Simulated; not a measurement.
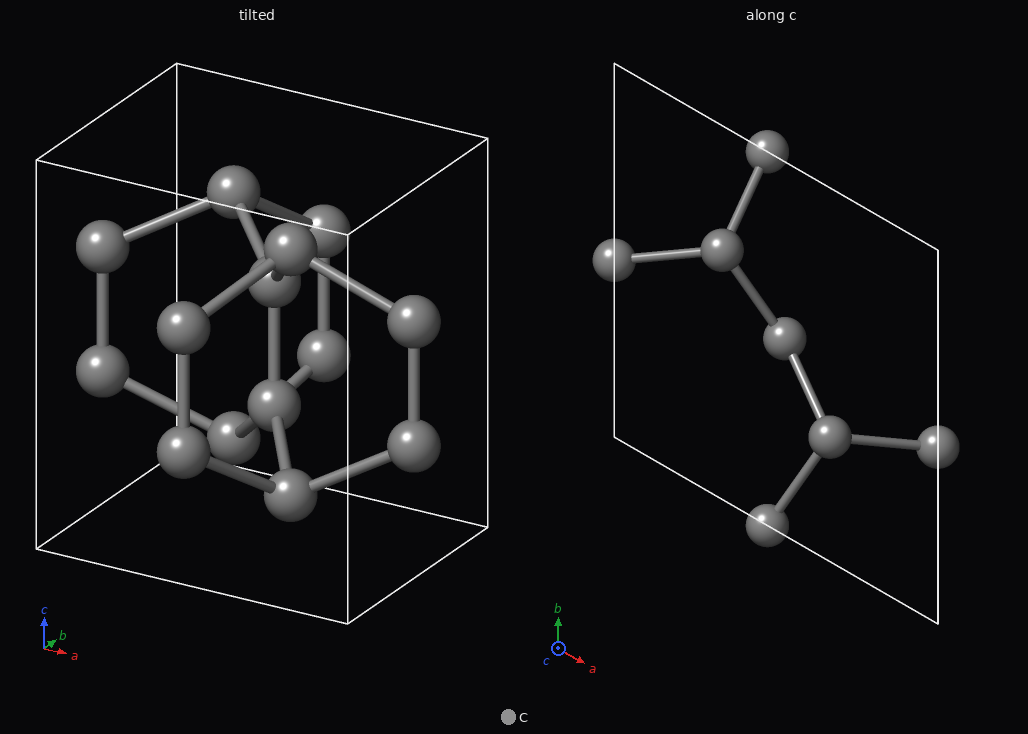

An orthographic ball-and-stick view of the structure, slightly off an axis and along the c axis. The wireframe shows the conventional unit cell.

Cell: a = 4.837 Å, b = 4.837 Å, c = 4.172 Å, α = 90.00°, β = 90.00°, γ = 120.00°.

Question: How many atoms does the cell contain?

Answer: 10 (carbon), counting shared atoms by their share.

Question: Give the space group.

Answer: P-62m (No. 189), with C on 4h and C on 6i.

Question: In how many dimensions do the bonds extend?

Answer: The bonds build a three-dimensional framework.

Provenance: a structure as deposited in the Crystallography Open Database. The cell was then strained or its atoms displaced on purpose. A calculation with the program used it as input.

The PBE single point behind this (10 atoms in its input) took 16 s (wall time) on 2 threads of Intel Xeon Platinum 8259CL (Skylake/Cascade Lake), with a peak memory of 0.55 GiB. The host was shared, so the time is rough. The program was a development build.
